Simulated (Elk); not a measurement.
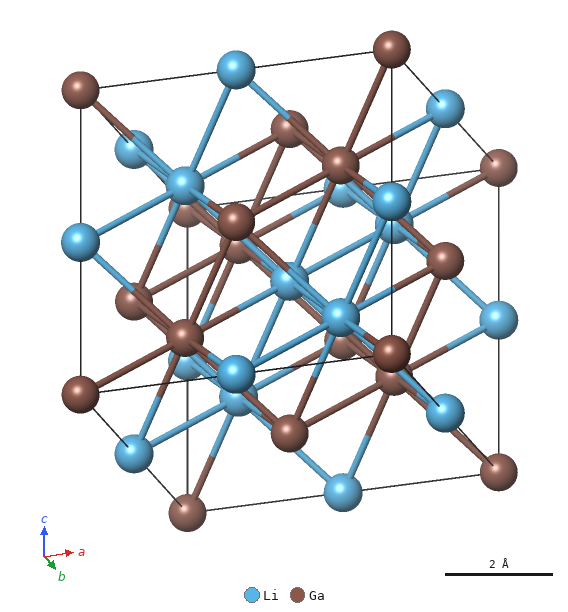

An orthographic ball-and-stick view of the structure, from a general direction. The conventional unit cell is outlined; an atom on or near a face, edge or corner is repeated at each equivalent position. Cell: a = 6.169 Å, b = 6.169 Å, c = 6.169 Å, α = 90.00°, β = 90.00°, γ = 90.00°.

In words:

The formula is LiGa. Its lattice is face-centred cubic, its space group Fd-3m (No. 227). Atoms per cell: 16 (8 Li, 8 Ga). The neighbours of Li are four Li and four Ga in a cubic arrangement (about 2.7 Å to Li, 2.7 Å to Ga). Ga bonds to four Li and four Ga in a cubic arrangement (about 2.7 Å to Li, 2.7 Å to Ga). The bonds build a three-dimensional framework.

Origin of the cell: a structure as deposited in the Crystallography Open Database. Earlier steps of the study may have refined or changed the cell and positions. It went into a calculation with Elk.

Cost: the Elk run behind this (4 atoms in its input) took 11 min of wall time on one thread of Intel Xeon Platinum 8259CL (Skylake/Cascade Lake). Launch command: `OMP_NUM_THREADS=1 elk`. The host was shared with other jobs, which can slow a run.
